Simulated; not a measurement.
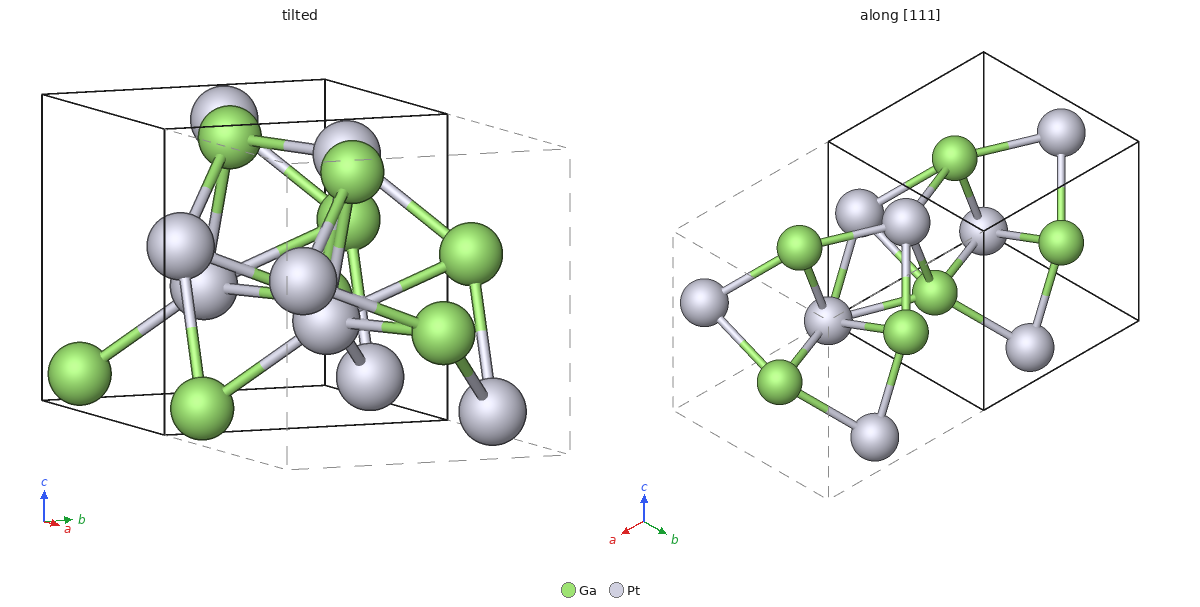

The figure gives a ball-and-stick picture of the atoms, viewed slightly off an axis and along [111]. The structure is repeated 2×1×1 times; solid lines mark one conventional unit cell. Cell: a = 5.156 Å, b = 5.156 Å, c = 5.156 Å, α = 90.00°, β = 90.00°, γ = 90.00°.

The solid is GaPt. Its lattice is primitive cubic, its space group P2_13 (No. 198). Content of the cell: 4 Ga, 4 Pt (Z = 4). Each Ga atom is coordinated by seven Pt at about 2.7 to 2.8 Å. About every Pt there are seven Ga at about 2.7 to 2.8 Å. The bonds build a three-dimensional framework.

The model was built from a structure listed in the Materials Project. The cell was then strained or its atoms displaced on purpose. It was run through an electronic-structure code as a DFT input.

At this level of theory the cell isn't at rest (stretched, at -19 GPa), so its distances can differ from those at equilibrium, the more so the softer the solid.

The r2SCAN single point behind this (8 atoms in its input) took 97 s of wall time on one thread (processor not recorded). The command was `dft run input.yaml --threads 1 --pin off --max-ram 2560MiB --backend cpu --events-out ev --progress --plain --runs-dir out`. The program was a development build.
